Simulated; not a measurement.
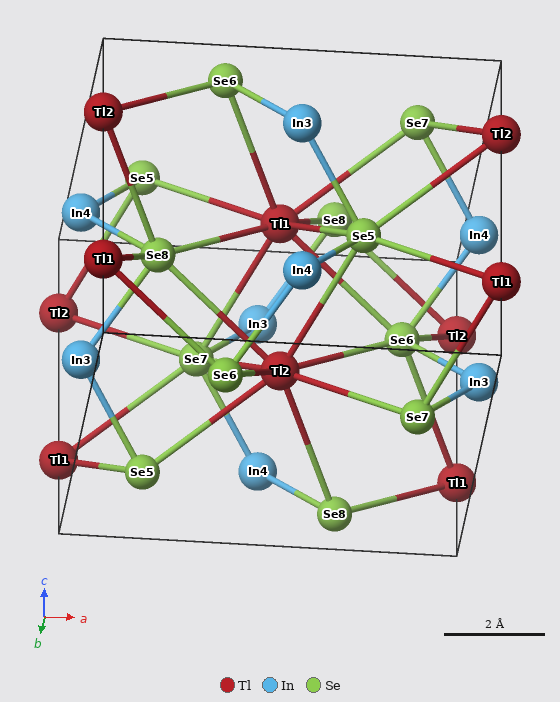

Fig. 1: The structure (ball-and-stick view of the cell 2 times as large as that of the calculation, set on its symmetry axes, seen at an oblique angle; atoms are numbered from 1 in the order of the input). An atom can appear more than once, as a periodic image.

**Two runs on TlInSe$_{2}$**

System: TlInSe$_{2}$ (I4/mcm, 8 atoms in the cell).
Method of run A: DFT, PBE, plane waves, PAW, no spin polarisation.

The structure derives from an entry of the Crystallography Open Database. The geometry comes from this level: r2scan-rvv10. Text and figures count atoms from 1; the logs count them from 0 in places.

## Input file, run A
```yaml
crystal:
  lattice:
    - [-4.0282096392, 4.0282096392, 3.4302287118]
    - [4.0282096392, -4.0282096392, 3.4302287118]
    - [4.0282096392, 4.0282096392, -3.4302287118]
  atoms:
    - { symbol: Tl, position: [0.25, 0.25, 0.0] }
    - { symbol: Tl, position: [0.75, 0.75, 0.0] }
    - { symbol: In, position: [0.75, 0.25, 0.5] }
    - { symbol: In, position: [0.25, 0.75, 0.5] }
    - { symbol: Se, position: [0.6736907645, 0.1736907645, 0.8473815291] }
    - { symbol: Se, position: [0.1736907645, 0.3263092355, 0.5] }
    - { symbol: Se, position: [0.3263092355, 0.8263092355, 0.1526184709] }
    - { symbol: Se, position: [0.8263092355, 0.6736907645, 0.5] }
kpoints:
  mp_grid: { grid: [6, 6, 6] }
  band_path:
    path:
      - [0.0, 0.0, 0.0]
      - [0.0, 0.0, 0.5]
      - [-0.5, 0.5, 0.5]
      - [0.4312850687, 0.4312850687, -0.4312850687]
      - [-0.4312850687, 0.5687149313, 0.4312850687]
      - [0.25, 0.25, 0.25]
      - [0.0, 0.5, 0.0]
    npoints: 1
hamiltonian:
  xc: pbe
scf:
  occupations: { method: fixed }
  n_extra_bands: 6
output:
  forces: true
  stress: true
  eigenvalues: true
```

Launched with:
```bash
dft run input.yaml --threads 2 --pin off --max-ram 3686MiB --backend cpu --events-out ev --progress --plain --runs-dir out
```

Hardware: 2 threads of Arm Neoverse V1, 24 GiB of memory available, shared host.

## Output, shortened to warnings, some set-up lines, iterations and results (run A)
```
Basis set: ecut = 420 eV, 4343 PW (Γ), exchange–correlation on 90×90×90 points (8 copies of the dense FFT grid, shifted against one another)
Symmetry: 16 space group operations
k-points: 30 of 216
Initial density: superposition of atomic densities (neutral atoms: chi_scale 0, normalization atom), corrected by the library's trained network
[...]
SCF iter   1: F=—  HF=-55964.439328 eV  |F-HF|=—  |Δ(HF+E_count)|=         —  Δρ=6.14e-4  dr2=3.69e-4  ethr=1.77e-3  ⟨swp⟩=5.0  Hψ=6774  notcnv=0  defer=111
SCF iter   2: F=—  HF=-55964.439250 eV  |F-HF|=—  |Δ(HF+E_count)|=   7.78e-5  Δρ=3.48e-4  dr2=1.17e-4  ethr=3.18e-7  ⟨swp⟩=2.0  Hψ=3519  notcnv=0  defer=119
SCF iter   3: F=—  HF=-55964.439593 eV  |F-HF|=—  |Δ(HF+E_count)|=   3.43e-4  Δρ=7.57e-5  dr2=8.31e-6  ethr=1.01e-7  ⟨swp⟩=2.0  Hψ=3063  notcnv=0  defer=116
SCF iter   4: F=—  HF=-55964.439566 eV  |F-HF|=—  |Δ(HF+E_count)|=   2.66e-5  Δρ=2.03e-5  dr2=7.55e-7  ethr=7.16e-9  ⟨swp⟩=2.0  Hψ=3022  notcnv=0  defer=49
SCF iter   5: F=-55964.439567 eV  HF=-55964.439567 eV  |F-HF|=3.66e-8  |Δ(HF+E_count)|=   6.44e-7  Δρ=5.08e-6  dr2=7.14e-8  ethr=6.51e-10  ⟨swp⟩=2.0  Hψ=3019  notcnv=0  …
SCF iter   6: F=-55964.439567 eV  HF=-55964.439567 eV  |F-HF|=1.18e-8  |Δ(HF+E_count)|=   6.59e-8  Δρ=2.19e-6  dr2=1.42e-8  ethr=6.15e-11  ⟨swp⟩=8.0  Hψ=10288  notcnv=0
SCF 1 converged in 6 iterations: F = -55964.439567 eV  dr2 = 1.42e-8
NSCF: frozen V_eff on 7 k-points
SCF converged after 6 iterations
Free energy (F): -55964.439567 eV
Harris-Foulkes:  -55964.439567 eV  (|F-HF|=1.18e-8)
Internal energy: -55964.439567 eV  (E = F + TS)
E sigma→0 (E₀):  -55964.439567 eV
Fermi energy:    8.086440 eV
--- Per-component energies (eV) ---
  E_band       = -1641.148669
  E_kinetic    = 1625.330023
  E_local      = -14412.136601  (includes V_loc(G=0)·N_el)
  E_nonlocal   = -1011.551702
  E_hartree    = 6653.726152
  E_xc         = -1309.839850
  E_vxc        = -876.250478  (∫ρ·V_xc dr)
  E_paw        = -36282.032199  (= ΣΔE_a)
  E_vpaw       = -273.995206  (= ΣTr[D̂ρ^β])
  E_aug_tail   = -0.002302  (compensation charges beyond the density's cutoff)
  E_ewald      = -11227.933089
  E_smearing   = -0.000000  (= −TS)
  E_closure    = -0.000000  (closes the sum)
  Σ components = -55964.439567   (vs F -55964.439567, Δ=0.00e0)
--- Forces (eV/Å), atoms counted from 1 ---
  atom   1  Tl     0.00000000     0.00000000     0.00000000
  atom   2  Tl    -0.00000000    -0.00000000     0.00000000
  atom   3  In     0.00000000    -0.00000000     0.00000000
  atom   4  In     0.00000000     0.00000000     0.00000000
  atom   5  Se     0.15092766     0.15092766     0.00000000
  atom   6  Se    -0.15092766     0.15092766     0.00000000
  atom   7  Se    -0.15092766    -0.15092766     0.00000000
  atom   8  Se     0.15092766    -0.15092766     0.00000000
  max |Σ_I F_I| component: 0.00e0 eV/Å
--- Stress (GPa, compression-positive) ---
        2.273501       0.000000       0.000000
        0.000000       2.273501       0.000000
        0.000000      -0.000000       2.514178
  P = ⅓ Tr σ = 2.3537 GPa (23.537 kbar)
```

The input of run B differs as follows (lines with − go, lines with + come):
```diff
-  xc: pbe
+  xc: r2scan
```

Predict how the results change.

The total energies belong to different methods, so their difference says nothing on which is more stable or more accurate. The gap on the mesh goes from 0.58 to 0.95 eV. The pressure goes from 2.35 to 0.98 GPa. The largest force goes from 0.213 to 0.036 eV/Å. The functional changes from PBE to r2SCAN. The SCF takes 7 iterations against 6. The default cutoff goes from 420 to 500 eV with the change. The plane waves at Γ go from 4343 to 5601. On the same kind of shared host run B took about 2 times as long.

## Output, shortened to warnings, some set-up lines, iterations and results (run B)
```
Basis set: ecut = 500 eV, 5601 PW (Γ), exchange–correlation on 200×200×200 points (64 copies of the dense FFT grid, shifted against one another)
Symmetry: 16 space group operations
k-points: 30 of 216
Initial density: superposition of atomic densities (neutral atoms: chi_scale 0, normalization atom), corrected by the library's trained network
[...]
SCF iter   1: F=—  HF=-56058.705862 eV  |F-HF|=—  |Δ(HF+E_count)|=         —  Δρ=7.04e-3  dr2=1.08e-1  dr2_τ=2.81e-2  ethr=1.77e-3  ⟨swp⟩=5.0  Hψ=6823  notcnv=0  defer=107
SCF iter   2: F=—  HF=-56058.705150 eV  |F-HF|=—  |Δ(HF+E_count)|=   7.11e-4  Δρ=3.07e-3  dr2=2.14e-2  dr2_τ=1.06e-3  ethr=9.35e-5  ⟨swp⟩=2.7  Hψ=3876  notcnv=0  defer=115
SCF iter   3: F=—  HF=-56058.703235 eV  |F-HF|=—  |Δ(HF+E_count)|=   1.92e-3  Δρ=7.62e-4  dr2=1.64e-3  dr2_τ=3.51e-5  ethr=1.85e-5  ⟨swp⟩=2.0  Hψ=2692  notcnv=0  defer=119
SCF iter   4: F=—  HF=-56058.703482 eV  |F-HF|=—  |Δ(HF+E_count)|=   2.47e-4  Δρ=2.95e-4  dr2=1.25e-4  dr2_τ=1.39e-5  ethr=1.41e-6  ⟨swp⟩=3.0  Hψ=3646  notcnv=0  defer=120
SCF iter   5: F=—  HF=-56058.703562 eV  |F-HF|=—  |Δ(HF+E_count)|=   7.99e-5  Δρ=7.73e-5  dr2=1.06e-5  dr2_τ=6.78e-7  ethr=1.08e-7  ⟨swp⟩=2.0  Hψ=3615  notcnv=0  defer=49
SCF iter   6: F=—  HF=-56058.703513 eV  |F-HF|=—  |Δ(HF+E_count)|=   4.91e-5  Δρ=1.07e-5  dr2=2.43e-7  dr2_τ=1.54e-8  ethr=9.15e-9  ⟨swp⟩=2.0  Hψ=2724  notcnv=0  defer=43
SCF iter   7: F=-56058.703513 eV  HF=-56058.703513 eV  |F-HF|=1.01e-8  |Δ(HF+E_count)|=   2.91e-7  Δρ=2.16e-6  dr2=1.31e-8  dr2_τ=2.17e-10  ethr=8.62e-11  ⟨swp⟩=10.1  Hψ=9123 …
SCF 1 converged in 7 iterations: F = -56058.703513 eV  dr2 = 1.31e-8
NSCF: frozen V_eff on 7 k-points
SCF converged after 7 iterations
Free energy (F): -56058.703513 eV
Harris-Foulkes:  -56058.703513 eV  (|F-HF|=1.01e-8)
Internal energy: -56058.703513 eV  (E = F + TS)
E sigma→0 (E₀):  -56058.703513 eV
Fermi energy:    7.843901 eV
--- Per-component energies (eV) ---
  E_band       = -1722.459099
  E_kinetic    = 1627.518021
  E_local      = -14428.834450  (includes V_loc(G=0)·N_el)
  E_nonlocal   = -1007.749882
  E_hartree    = 6666.380441
  E_xc         = -1233.604503
  E_vxc        = -950.117957  (∫ρ·V_xc dr)
  E_paw        = -36451.430788  (= ΣΔE_a)
  E_vpaw       = -355.206997  (= ΣTr[D̂ρ^β])
  E_aug_tail   = -0.000795  (compensation charges beyond the density's cutoff)
  E_vtau       = 59.167791  (kinetic-family band-sum trace: ∫τ·v_τ [+ j·A + Jᵃ·Aᵃ] dr)
  E_ewald      = -11227.933089
  E_core_change = -3.048467  (= ΣΔE_core)
  E_smearing   = -0.000000  (= −TS)
  E_closure    = 0.000000  (closes the sum)
  Σ components = -56058.703513   (vs F -56058.703513, Δ=0.00e0)
--- Forces (eV/Å), atoms counted from 1 ---
  atom   1  Tl    -0.00000000    -0.00000000     0.00000000
  atom   2  Tl    -0.00000000    -0.00000000     0.00000000
  atom   3  In     0.00000000     0.00000000     0.00000000
  atom   4  In     0.00000000     0.00000000     0.00000000
  atom   5  Se    -0.02513561    -0.02513561     0.00000000
  atom   6  Se     0.02513561    -0.02513561     0.00000000
  atom   7  Se     0.02513561     0.02513561     0.00000000
  atom   8  Se    -0.02513561     0.02513561     0.00000000
  max |Σ_I F_I| component: 6.94e-18 eV/Å
--- Stress (GPa, compression-positive) ---
        1.006050       0.000000       0.000000
        0.000000       1.006050      -0.000000
        0.000000      -0.000000       0.940692
  P = ⅓ Tr σ = 0.9843 GPa (9.843 kbar)
```

## The two runs side by side

| quantity | run A | run B |
| --- | --- | --- |
| outcome | converged | converged |
| free energy per atom (eV) | −6995.5549 | −7007.3379 |
| gap on the mesh (eV) | 0.58 | 0.95 |
| pressure (GPa) | 2.35 | 0.98 |
| largest force (eV/Å) | 0.213 | 0.036 |
| SCF iterations | 6 | 7 |
| irreducible k-points | 30 | 30 |
| plane waves at Γ | 4343 | 5601 |
| wall time (shared host) | 18 s | 36 s |

For both runs: Spin–orbit coupling is left out, which matters for Tl.
